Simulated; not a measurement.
Band-structure calculation of NaCoO2 (part 2 of 2)

NaCoO2 (Cm, 4 atoms in the cell); DFT, HSE06, plane waves, PAW, no spin polarisation; cutoff 420 eV, 8×8×8 k-mesh, fixed occupations. The structure derives from a Materials Project entry. The geometry comes from this level: r2SCAN (a point of a series of strains). It belongs to a series of runs on one base structure; here: uniaxial_x strain -4.6%.

Geometry of the input (Å; fractional positions):
```
1.3664  0.8271  5.2890
-1.3664  0.8271  5.2890
0.0000  -1.6542  5.2890
Na 0.1750  0.1750  0.1564
Co 0.9974  0.9974  1.0035
O  0.3912  0.3912  0.4084
O  0.6041  0.6041  0.5993
```

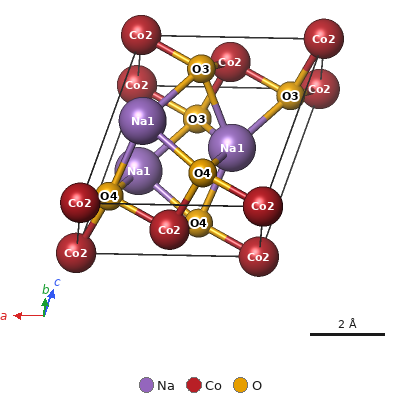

Fig. 1: The input geometry (ball-and-stick view of the cell 2 times as large as that of the calculation, set on its symmetry axes, seen at an oblique angle; atoms are numbered from 1 in the order of the input). An atom can appear more than once, as a periodic image.

Log, continued
```
SCF iter   1: F=—  HF=-7745.940266 eV  |F-HF|=—  |Δ(HF+E_count)|=         —  Δρ=3.79e-2  dr2=4.52e-1  ethr=9.20e-8  ⟨swp⟩=7.4  Hψ=21087  notcnv=0
preconditioner: auto → none  [insulator: Δε(μ)=3.860 eV  Ē_g=19.403 eV  n_scr=16 (ndim 8)  ℏωp=32.8 eV  f_vac=0.060]
SCF iter   2: F=—  HF=-7746.080073 eV  |F-HF|=—  |Δ(HF+E_count)|=   1.40e-1  Δρ=7.25e-2  dr2=1.42e0  ethr=9.20e-8  ⟨swp⟩=6.1  Hψ=19264  notcnv=0  recentre
SCF iter   3: F=—  HF=-7745.862444 eV  |F-HF|=—  |Δ(HF+E_count)|=   2.18e-1  Δρ=9.24e-3  dr2=3.83e-2  ethr=9.20e-8  ⟨swp⟩=6.0  Hψ=18162  notcnv=0
SCF iter   4: F=—  HF=-7745.954624 eV  |F-HF|=—  |Δ(HF+E_count)|=   9.22e-2  Δρ=7.39e-3  dr2=2.12e-2  ethr=9.20e-8  ⟨swp⟩=5.0  Hψ=16743  notcnv=0
SCF iter   5: F=—  HF=-7745.951127 eV  |F-HF|=—  |Δ(HF+E_count)|=   3.50e-3  Δρ=1.37e-3  dr2=1.08e-3  ethr=9.20e-8  ⟨swp⟩=5.0  Hψ=14455  notcnv=0
SCF iter   6: F=—  HF=-7745.954326 eV  |F-HF|=—  |Δ(HF+E_count)|=   3.20e-3  Δρ=8.81e-4  dr2=1.79e-4  ethr=9.20e-8  ⟨swp⟩=4.3  Hψ=14096  notcnv=0
SCF iter   7: F=-7745.954237 eV  HF=-7745.954247 eV  |F-HF|=9.47e-6  |Δ(HF+E_count)|=   7.95e-5  Δρ=2.42e-4  dr2=2.87e-5  ethr=9.20e-8  ⟨swp⟩=3.0  Hψ=10836  notcnv=0
SCF 2 stopped early in 7 iterations: F = -7745.954237 eV  dr2 = 2.87e-5
  Residual-converged pass: ⟨swp⟩=4.0  Hψ=10635  notcnv=0  max |occ|·‖R‖ = 6.7e-6 eV (tolerance 6.7e-6 eV)  dr2=2.86e-5  dr2_onsite=7.02e-6  max |Δocc| = 0.0e0
  greatest PAW one-centre occupation: 1.001 electrons in one spin orbital (limit 2), on the Co atom at site 1 (counted from 0), in its partial waves of l = 1
hybrid outer 1: dexx = +1.180e-1 eV, tail = 3.64e-4 eV
Exchange kernel: α = 0.2500, screened, ω = 0.2079 Å⁻¹, Wigner–Seitz truncation, v(0) = 1046.5235 eV·Å³, q-mesh 8×8×8, nearest image of the exchange supercell L = 21.86 Å, pair-density grid 16×36×18, without the augmentation charges, whose exchange is taken in its separable form by FFT convolution over the k-point mesh (the finest that the files' search goes to), smooth part of the exact exchange by density-matrix convolution
Frozen-core exchange: fock
SCF iter   1: F=—  HF=-7745.953979 eV  |F-HF|=—  |Δ(HF+E_count)|=         —  Δρ=5.79e-4  dr2=1.16e-4  ethr=4.79e-6  ⟨swp⟩=3.0  Hψ=8616  notcnv=0
preconditioner: auto → none  [insulator: Δε(μ)=4.171 eV  Ē_g=19.432 eV  n_scr=16 (ndim 8)  ℏωp=32.8 eV  f_vac=0.067]
SCF iter   2: F=—  HF=-7745.953961 eV  |F-HF|=—  |Δ(HF+E_count)|=   1.79e-5  Δρ=1.54e-4  dr2=1.04e-5  ethr=2.68e-7  ⟨swp⟩=3.0  Hψ=8780  notcnv=0
SCF iter   3: F=—  HF=-7745.953959 eV  |F-HF|=—  |Δ(HF+E_count)|=   1.21e-6  Δρ=4.83e-5  dr2=3.45e-6  ethr=1.85e-8  ⟨swp⟩=3.0  Hψ=9153  notcnv=0
SCF iter   4: F=—  HF=-7745.953970 eV  |F-HF|=—  |Δ(HF+E_count)|=   1.07e-5  Δρ=1.02e-4  dr2=2.11e-6  ethr=1.08e-9  ⟨swp⟩=4.4  Hψ=11978  notcnv=0
SCF iter   5: F=—  HF=-7745.953972 eV  |F-HF|=—  |Δ(HF+E_count)|=   1.65e-6  Δρ=7.39e-5  dr2=7.01e-7  ethr=1.08e-9  ⟨swp⟩=3.7  Hψ=9664  notcnv=0  defer=30
SCF iter   6: F=—  HF=-7745.953972 eV  |F-HF|=—  |Δ(HF+E_count)|=   2.34e-7  Δρ=4.96e-5  dr2=7.26e-7  ethr=1.00e-9  ⟨swp⟩=3.6  Hψ=10634  notcnv=0  defer=19
SCF iter   7: F=—  HF=-7745.953972 eV  |F-HF|=—  |Δ(HF+E_count)|=   4.04e-8  Δρ=9.34e-6  dr2=2.82e-8  ethr=1.00e-9  ⟨swp⟩=3.3  Hψ=9083  notcnv=0  defer=13
SCF iter   8: F=—  HF=-7745.953972 eV  |F-HF|=—  |Δ(HF+E_count)|=   2.94e-8  Δρ=1.29e-5  dr2=4.40e-8  ethr=2.35e-11  ⟨swp⟩=3.9  Hψ=10901  notcnv=0  defer=35
SCF iter   9: F=—  HF=-7745.953972 eV  |F-HF|=—  |Δ(HF+E_count)|=   4.90e-9  Δρ=5.72e-6  dr2=9.21e-9  ethr=2.35e-11  ⟨swp⟩=3.9  Hψ=10546  notcnv=0  defer=18
SCF iter  10: F=—  HF=-7745.953972 eV  |F-HF|=—  |Δ(HF+E_count)|=   2.65e-9  Δρ=7.08e-6  dr2=1.38e-8  ethr=1.60e-11  ⟨swp⟩=3.3  Hψ=9592  notcnv=0  defer=16
SCF iter  11: F=-7745.953972 eV  HF=-7745.953972 eV  |F-HF|=4.12e-10  |Δ(HF+E_count)|=   2.81e-9  Δρ=1.23e-6  dr2=4.75e-10  ethr=1.60e-11  ⟨swp⟩=3.3  Hψ=8898  notcnv=0  defer=17
SCF 3 converged in 11 iterations: F = -7745.953972 eV  dr2 = 4.75e-10
  Residual-converged pass: ⟨swp⟩=3.0  Hψ=9108  notcnv=0  max |occ|·‖R‖ = 4.7e-7 eV (tolerance 5.0e-7 eV)  dr2=4.63e-10  dr2_onsite=6.98e-11  max |Δocc| = 0.0e0
hybrid outer 2: dexx = +2.554e-5 eV, tail = 2.09e-7 eV, Δε = 1.85e-2 eV (about 6.82e-4 eV left of the loop's levels), ΔF = 2.21e-2 eV/Å (tail 2.85e-3)
Exchange kernel: α = 0.2500, screened, ω = 0.2079 Å⁻¹, Wigner–Seitz truncation, v(0) = 1046.5235 eV·Å³, q-mesh 8×8×8, nearest image of the exchange supercell L = 21.86 Å, pair-density grid 16×36×18, without the augmentation charges, whose exchange is taken in its separable form by FFT convolution over the k-point mesh (the finest that the files' search goes to), smooth part of the exact exchange by density-matrix convolution
Frozen-core exchange: fock
SCF iter   1: F=—  HF=-7745.953974 eV  |F-HF|=—  |Δ(HF+E_count)|=         —  Δρ=6.58e-6  dr2=1.67e-8  ethr=2.76e-9  ⟨swp⟩=3.3  Hψ=8212  notcnv=0
SCF iter   2: F=—  HF=-7745.953974 eV  |F-HF|=—  |Δ(HF+E_count)|=   8.64e-9  Δρ=6.05e-6  dr2=4.87e-9  ethr=3.53e-11  ⟨swp⟩=4.1  Hψ=11112  notcnv=0  defer=3
SCF iter   3: F=-7745.953974 eV  HF=-7745.953974 eV  |F-HF|=2.15e-9  |Δ(HF+E_count)|=  1.07e-10  Δρ=3.47e-6  dr2=2.53e-9  ethr=1.18e-11  ⟨swp⟩=3.3  Hψ=9427  notcnv=0  defer=9
SCF 4 converged in 3 iterations: F = -7745.953974 eV  dr2 = 2.53e-9
  Residual-converged pass: ⟨swp⟩=3.0  Hψ=8833  notcnv=0  max |occ|·‖R‖ = 4.4e-7 eV (tolerance 5.0e-7 eV)  dr2=2.54e-9  dr2_onsite=8.76e-10  max |Δocc| = 0.0e0
hybrid outer 3: dexx = +1.294e-8 eV, tail = 6.90e-9 eV, Δε = 3.62e-4 eV (about 1.11e-4 eV left of the loop's levels), ΔF = 1.35e-4 eV/Å (tail 2.85e-4)
NSCF: frozen V_eff on 11 k-points
hybrid SCF converged: 3 outer / 21 inner (+6 warm-up), last move |dexx| = 1.29e-8 eV, tail = 6.90e-9 eV
Stability not checked: this state was not tested for a lower state beside it, because the functional holds exact exchange (a hybrid, or Hartree-Fock), whose exchange loop this test does not read (fock_operator; see scf.lower_state_search)
Free energy (F): -7745.953974 eV
Frozen-core exchange: fock
Harris-Foulkes:  -7745.953974 eV  (|F-HF|=2.15e-9)
Internal energy: -7745.953974 eV  (E = F + TS)
E sigma→0 (E₀):  -7745.953974 eV
Fermi energy:    9.426225 eV
--- Per-component energies (eV) ---
  E_band       = -591.000310
  E_kinetic    = 928.870536
  E_local      = -5412.522268  (includes V_loc(G=0)·N_el)
  E_nonlocal   = 664.347006
  E_hartree    = 2189.114476
  E_xc         = -277.398793
  E_vxc        = -353.359931  (∫ρ·V_xc dr)
  E_exx        = -167.290762  (= α·E_x^exact, valence–valence)
  E_paw        = -1992.943224  (= ΣΔE_a)
  E_vpaw       = -461.990682  (= ΣTr[D̂ρ^β])
  E_aug_tail   = 0.004666  (compensation charges beyond the density's cutoff)
  E_ewald      = -3677.838072
  E_core_change = -0.297539  (= ΣΔE_core)
  E_smearing   = -0.000000  (= −TS)
  E_closure    = -0.000000  (closes the sum)
  Σ components = -7745.953974   (vs F -7745.953974, Δ=0.00e0)
--- Forces (eV/Å), atoms counted from 1 ---
  atom   1  Na    -0.00000000    -0.00225334    -0.00788604
  atom   2  Co     0.00000000    -0.00397042     0.05431042
  atom   3  O     -0.00000000     0.00993359    -0.24660018
  atom   4  O      0.00000000    -0.00371542     0.20015341
  max |Σ_I F_I| component: 2.24e-5 eV/Å
--- Stress (GPa, compression-positive) ---
       15.631755       0.000000       0.000000
        0.000000       2.644894      -0.286601
        0.000000      -0.286681       2.974618
  P = ⅓ Tr σ = 7.0838 GPa (70.838 kbar)
--- Band table (eV; the first three rows and the last of 150) ---
  k-point 0: bands = ["-90.2808", "-51.9157", "-51.8439", "-51.8388", "-44.5601", "-14.8408", "-14.5852", "-14.5714", "-11.2840", "-9.2234", "2.7674", "4.9135", "5.2444", "7.8018", "7.9570", "7.9653", "8.4648", "8.7570", "8.7655", "14.7023", "14.7472", "16.2740", "21.1911", "22.7018"]
  k-point 1: bands = ["-90.2797", "-51.9266", "-51.8462", "-51.8370", "-44.5535", "-14.8155", "-14.6527", "-14.5816", "-11.0707", "-9.2289", "3.0456", "4.5708", "5.3870", "6.8984", "7.5094", "8.1498", "8.2426", "9.0288", "9.0680", "14.2984", "14.6917", "16.8897", "22.0364", "23.0776"]
  k-point 2: bands = ["-90.2771", "-51.9528", "-51.8515", "-51.8324", "-44.5375", "-14.8088", "-14.7513", "-14.6062", "-10.5245", "-9.2476", "3.7486", "3.9367", "5.3459", "5.7150", "6.9682", "7.8203", "8.3826", "9.0689", "9.0903", "13.9825", "14.6354", "18.0850", "23.4221", "23.9393"]
  k-point 149: bands = ["-90.2807", "-51.9157", "-51.8439", "-51.8387", "-44.5600", "-14.8858", "-14.5852", "-14.5714", "-10.9818", "-9.5496", "3.4536", "4.9076", "5.2359", "6.6125", "7.8009", "7.9620", "8.4731", "8.7878", "9.1502", "14.6728", "14.7158", "17.8697", "19.9381", "21.8148"]
```

File bands.tsv
```
# k_distance	band_0	band_1	band_2	band_3	band_4	band_5	band_6	band_7	band_8	band_9	band_10	band_11	band_12	band_13	band_14	band_15	band_16	band_17	band_18	band_19	band_20	band_21	band_22	band_23
# fermi_ev = 9.426225
# lock_threshold_ev = 1e-6
# [0, 0, 0] at k_distance = 0.000000
# [-0.5, -0.5, -0.5] at k_distance = 0.593982
# [-0.5, -0.1829690963, -0.8170309037] at k_distance = 2.001625
# [-0.1829690963, 0.1829690963, -0.5] at k_distance = 2.417901
# [0, 0, -0.5] at k_distance = 3.259279
# [0, 0.3414845482, -0.3414845482] at k_distance = 4.069603
# [-0.3414845482, 0, -0.6585154518] at k_distance = 4.470403
# [-0.5, 0, -0.5] at k_distance = 5.174225
# [0.2, 0.4, 0.4] at k_distance = 6.548461
# [0.270833, -0.473958, 0.458333] at k_distance = 9.030818
# [0.432292, 0.432292, 0.177083] at k_distance = 11.730786
# levels_relative_to = fermi_ev
# free_energy_ev = -7745.953974
# largest_residual_norms_ev = 5.720e-5 1.145e-4 1.078e-4 1.039e-4 1.151e-4 3.042e-4 4.465e-4 4.697e-4 2.385e-4 2.124e-4 1.365e-3 1.549e-3 1.225e-3 1.121e-3 3.455e-3 2.993e-3 1.946e-3 2.291e-3 2.432e-3 1.174e-3 1.119e-3 8.345e-4 9.973e-4 1.362e-3
0.000000	-99.706984	-61.341899	-61.270119	-61.265042	-53.986370	-24.267009	-24.011421	-23.997631	-20.710241	-18.649638	-6.658840	-4.512752	-4.181864	-1.624382	-1.469196	-1.460966	-0.961392	-0.669266	-0.660696	5.276062	5.320984	6.847760	11.764924	13.275606
0.593982	-99.706927	-61.341973	-61.270119	-61.264903	-53.986248	-24.311978	-24.011403	-23.997605	-20.408052	-18.975794	-5.972612	-4.518653	-4.190370	-2.813706	-1.625342	-1.464190	-0.953078	-0.638424	-0.276029	5.246622	5.289607	8.443520	10.511883	12.388606
2.001625	-99.697227	-61.393021	-61.333934	-61.248536	-53.928049	-24.338119	-24.265053	-24.059746	-18.800566	-18.602977	-5.693685	-5.573525	-5.047900	-3.458263	-3.236836	-3.080292	-1.443179	-0.565288	-0.467211	4.817862	4.990061	11.014588	14.543364	16.103574
2.417901	-99.696916	-61.386852	-61.342748	-61.248188	-53.926686	-24.359174	-24.251772	-24.057901	-18.750127	-18.620799	-5.697471	-5.642876	-5.005036	-3.628486	-3.144381	-3.028291	-1.439775	-0.541150	-0.470107	4.798122	5.051528	11.054428	14.684455	15.959919
3.259279	-99.699854	-61.416522	-61.285250	-61.251825	-53.941032	-24.436235	-24.088517	-24.067016	-18.951591	-18.830828	-6.945819	-5.075366	-3.918134	-3.663801	-2.874167	-2.062715	-1.188035	-1.091103	-0.774832	5.082806	5.275706	10.099691	12.704907	15.410114
4.069603	-99.697033	-61.390004	-61.338590	-61.248305	-53.927191	-24.345719	-24.263129	-24.058093	-18.767733	-18.612717	-5.678543	-5.584105	-5.085500	-3.579267	-3.176091	-3.026072	-1.458332	-0.560259	-0.451389	4.813528	5.009661	11.077800	14.595181	15.975902
4.470403	-99.697033	-61.390004	-61.338590	-61.248305	-53.927191	-24.345719	-24.263129	-24.058093	-18.767733	-18.612717	-5.678543	-5.584105	-5.085500	-3.579267	-3.176091	-3.026072	-1.458332	-0.560259	-0.451389	4.813528	5.009661	11.077800	14.595181	15.975902
5.174225	-99.697394	-61.386536	-61.335971	-61.249284	-53.930360	-24.462266	-24.100135	-24.076972	-18.852850	-18.693525	-6.808981	-5.101382	-4.175446	-4.000821	-2.494941	-2.310891	-1.421360	-1.086743	-0.537787	5.041346	5.375085	10.502990	13.261762	14.303058
6.548461	-99.703674	-61.352824	-61.297419	-61.259701	-53.967008	-24.221052	-24.166177	-24.040443	-20.022574	-18.773280	-5.714617	-5.143792	-4.100556	-3.368315	-2.562520	-1.598036	-1.141629	-0.430077	-0.001737	4.298670	5.203441	9.145515	12.332756	14.294194
9.030818	-99.702647	-61.351315	-61.310493	-61.258145	-53.961135	-24.220418	-24.196153	-24.047718	-19.842461	-18.780540	-5.613122	-5.189055	-4.054850	-3.710493	-2.751191	-1.651003	-1.165864	-0.440531	-0.014976	4.365138	5.108291	9.416244	12.583112	14.690581
11.730786	-99.703280	-61.380336	-61.277997	-61.258456	-53.962923	-24.239532	-24.187376	-24.033486	-19.835819	-18.765283	-5.813799	-5.163712	-4.127813	-3.699611	-2.472383	-1.689038	-1.359749	-0.344272	-0.142058	4.159523	5.218191	9.510943	12.948123	15.068588
```

File rho_z.tsv
```
# z_ang	rho[e/angstrom^3]
# format = dft-planar-average/11
# lattice	1.366364897	0.827082346	5.289041246
# lattice	-1.366364897	0.827082346	5.289041246
# lattice	0.000000000	-1.654164691	5.289041246
# sites	4
# site	11	0.000000000	0.030689360	2.677851269
# site	27	0.000000000	-0.010125068	15.858668017
# site	8	0.000000000	-0.028462097	6.298418160
# site	8	0.000000000	0.007897805	9.559338120
0.000000	1.925543e0
0.277084	1.975898e0
0.554168	1.778276e0
0.831252	1.522035e0
1.108336	1.294160e0
1.385420	1.097383e0
1.662504	9.360383e-1
1.939588	8.357295e-1
2.216672	8.096109e-1
2.493756	8.264439e-1
2.770840	8.354977e-1
3.047924	8.100551e-1
3.325008	7.518764e-1
3.602092	6.741401e-1
3.879176	5.963707e-1
4.156260	5.470197e-1
4.433344	5.751065e-1
4.710428	7.435159e-1
4.987512	1.093471e0
5.264596	1.563731e0
```

File v_z.tsv
```
# z_ang	v_es[eV]	v_tot[eV]
# format = dft-planar-average/11
# xc	hse06
# density_cutoff_ev	1680
# datasets	Na=:simpson_from_first_knot:soft:fock:shift=0	Co=:simpson_from_first_knot:soft:fock:shift=0	O=:simpson_from_first_knot:soft:fock:shift=0
# lattice	1.366364897	0.827082346	5.289041246
# lattice	-1.366364897	0.827082346	5.289041246
# lattice	0.000000000	-1.654164691	5.289041246
# sites	4
# site	11	0.000000000	0.030689360	2.677851269
# site	27	0.000000000	-0.010125068	15.858668017
# site	8	0.000000000	-0.028462097	6.298418160
# site	8	0.000000000	0.007897805	9.559338120
0.000000	1.518929e0	-7.877227e0
0.277084	5.159125e-1	-9.075662e0
0.554168	1.808956e-1	-9.510467e0
0.831252	4.163113e-1	-9.334299e0
1.108336	1.155960e0	-8.641780e0
1.385420	2.511371e0	-7.322854e0
1.662504	4.125809e0	-5.741929e0
1.939588	5.242781e0	-4.636013e0
2.216672	5.694221e0	-4.150898e0
2.493756	5.880627e0	-3.884798e0
2.770840	6.080212e0	-3.583547e0
3.047924	6.450908e0	-3.047727e0
3.325008	7.003315e0	-2.256094e0
3.602092	7.583090e0	-1.415178e0
3.879176	7.705590e0	-1.003740e0
4.156260	7.145135e0	-1.349297e0
4.433344	6.335396e0	-2.103245e0
4.710428	5.483119e0	-3.030979e0
4.987512	4.338532e0	-4.421921e0
5.264596	2.877220e0	-6.226420e0
```

Results in brief

```tsv
quantity	value
outcome	converged
space group (tolerance 0.01 Å)	Cm (8)
electrons treated	38
free energy	−7745.9540 eV
Fermi energy	9.426 eV
gap on the k-point mesh	4.17 eV
pressure	7.08 GPa
largest force (length of the vector)	0.247 eV/Å
hardware	4 threads of Arm Neoverse V1, 24 GiB of memory available, shared host
wall time	3.9 min (CPU time 13 min)
peak memory	3.9 GiB
```

Remarks

Warnings of the run: the exchange loop's threshold is looser than advised for the stress; the SCF threshold is looser than advised for the printed stress.
